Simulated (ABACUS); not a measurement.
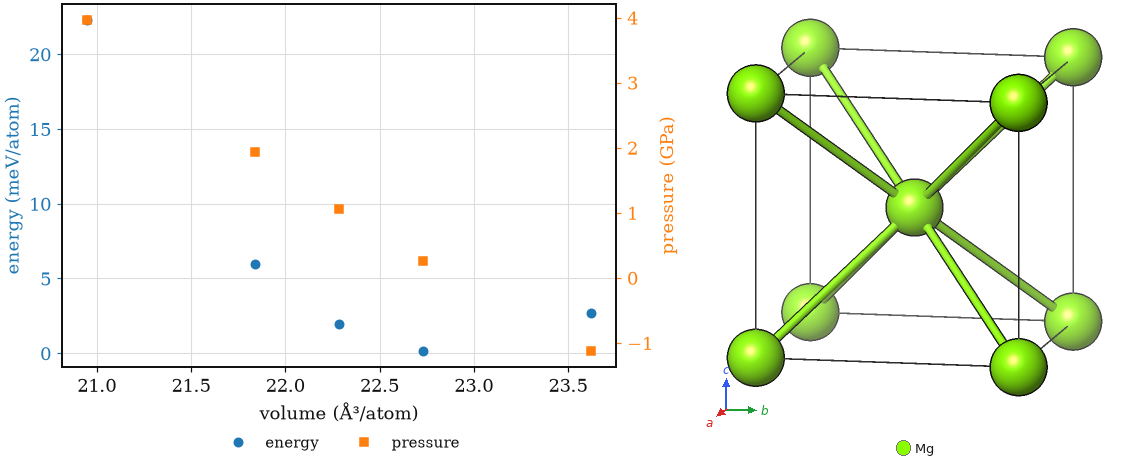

The plot gives the computed energy and pressure against volume for Mg, space group Im-3m (No. 229). The conventional cell is drawn beside the plot.

Cell as given: a = 3.071 Å, b = 3.071 Å, c = 3.071 Å, α = 109.47°, β = 109.47°, γ = 109.47°; 1 atom.

Method: DFT in plane waves or numerical atomic orbitals with pseudopotentials, no spin polarisation; energies at scaled volumes of the given cell, shape and fractions fixed, counted from the fit's minimum, third-order Birch-Murnaghan fit (ABACUS 3.10.1). Level: PBE.

```json
{"setting": "k mesh", "value": "11×11×11"}
{"setting": "occupations", "value": "Fermi–Dirac"}
{"setting": "smearing width", "value": "0.05 eV"}
{"setting": "potentials", "value": "PseudoDojo NC SR 0.4.1 PBE standard"}
{"setting": "wave cutoff", "value": "1361 eV"}
{"setting": "density cutoff", "value": "5442 eV"}
{"setting": "program settings", "value": "basis DZP"}
```

The points at volume 21.39 Å³/atom and 23.18 Å³/atom are left out of the plot. What values does the calculation give there?

```
volume (Å³/atom)  energy (meV/atom)  pressure (GPa)
           21.39              12.78            2.89
           23.18               0.38           -0.46
```

Keep in mind: home made orbitals.

Cost: 8 timed runs behind this (PBE equation of state) took 1.2 to 9 s of wall time each (median 1.3 s), on 4 MPI ranks of AMD EPYC 9R45 (Zen 5). Launch command: `OMP_NUM_THREADS=1 mpirun -np 4 abacus > log`. The hosts were shared with other jobs, which can slow a run.
